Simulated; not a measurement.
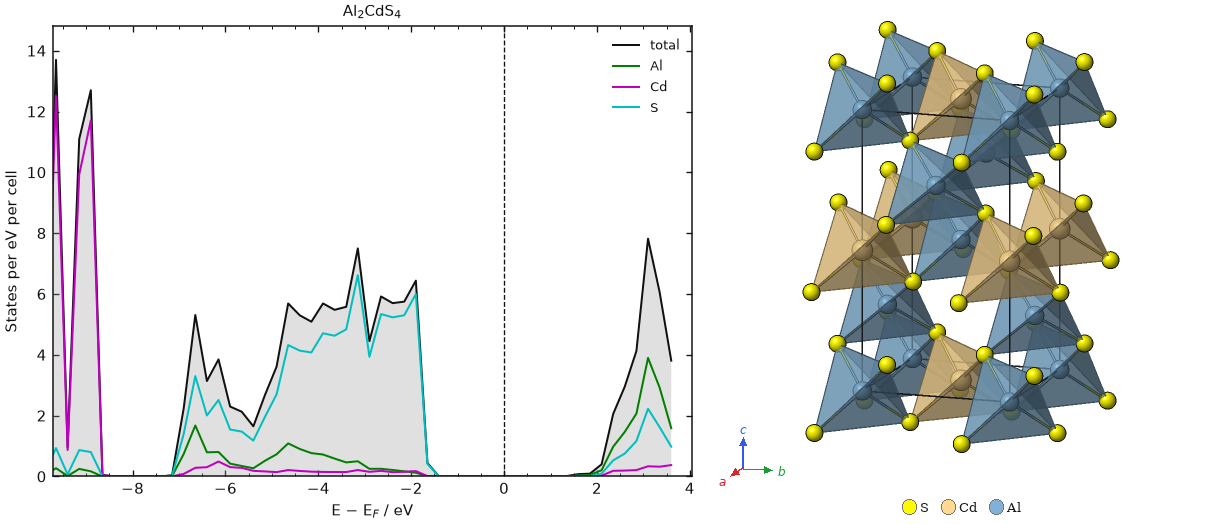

Density of states, beside the structure. Energies are counted from the Fermi level. The partial curves are projected on Löwdin-orthogonalised atomic shells.

Structure: Al₂CdS₄, space group I-4, 7 atoms in the cell; a = 5.54 Å, b = 5.54 Å, c = 6.46 Å, α = 64.61°, β = 64.61°, γ = 90.00°.

Level of theory: DFT with r2SCAN, PAW plane waves, spin-orbit coupling, 5×5×4 k mesh, cold smearing of 0.13 eV.

Question: Is there a gap at the Fermi level, and how wide?

Answer: There is a gap; over the k points computed it is 3.26 eV.

Question: How wide is the upper valence band?

Answer: The upper group of valence states starts about 5.2 eV under the valence-band top (which lies at −1.7 eV on this axis), with a gap beneath it; it holds about 24 electrons a cell.

The atoms aren't at rest in this cell (largest force 2.0 eV/Å), so the relaxed material can differ.

Cost: the run behind this (7 atoms in its input) took 73 s of wall time on 4 threads (processor not recorded). The program was a development build.
